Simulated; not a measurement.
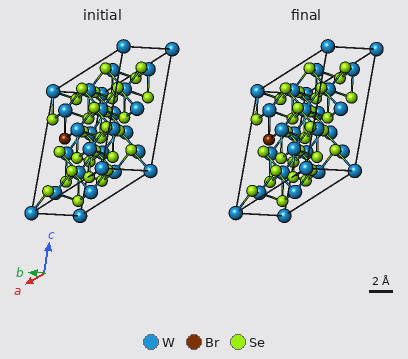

The structure of a defect cell of composition W16Se31Br before (left) and after (right) a relaxation, at one scale.

Style: ball-and-stick. Shown: the cell of the calculation, from a free direction.

Case: Br on a Se site (h), charge +0, atoms relaxed at the host's cell.

All numbers below come from DFT PBE+D3(BJ), scalar-relativistic, plane waves, PAW. Settings: plane-wave cutoff 420 eV; k-point mesh 2 × 2 × 2; occupations gaussian; smearing width 0.01 eV; mesh shifted by (0.5, 0.5, 0.5); collinear spin; atoms relaxed in a fixed cell; force threshold 0.025 eV/Å; at most 45 steps.

Q: Describe what moved and what it gained.

A: The run was cut off at its time limit before it had confirmed the relaxation, so the last structure need not be the relaxed one. The atom that moves furthest is the Br atom (0.11 Å along [0 −1 −1]). By element the largest moves are Br 0.11 Å, W 0.07 Å, Se 0.05 Å. The cell doesn't change. Among the contacts that change: Br–W 2.535 → 2.629 Å, W–W 3.279 → 3.212 Å, Se–W 2.535 → 2.554 Å, Se–W 2.535 → 2.524 Å. Among the angles between lasting bonds that change: Se–W–Se 136.1° → 139.6°, W–Se–W 80.6° → 78.2°, W–Br–W 80.6° → 78.4°. After 1 geometry step the energy has fallen by 20.9 meV per cell of the calculation. Largest force component: 1 eV/Å at the start, 0.3 eV/Å at the end. The program noted that the starting moments weren't kept. Cost: 17 min on 4 threads of Arm Neoverse V2, with other jobs on the host, peak memory 5.8 GiB.
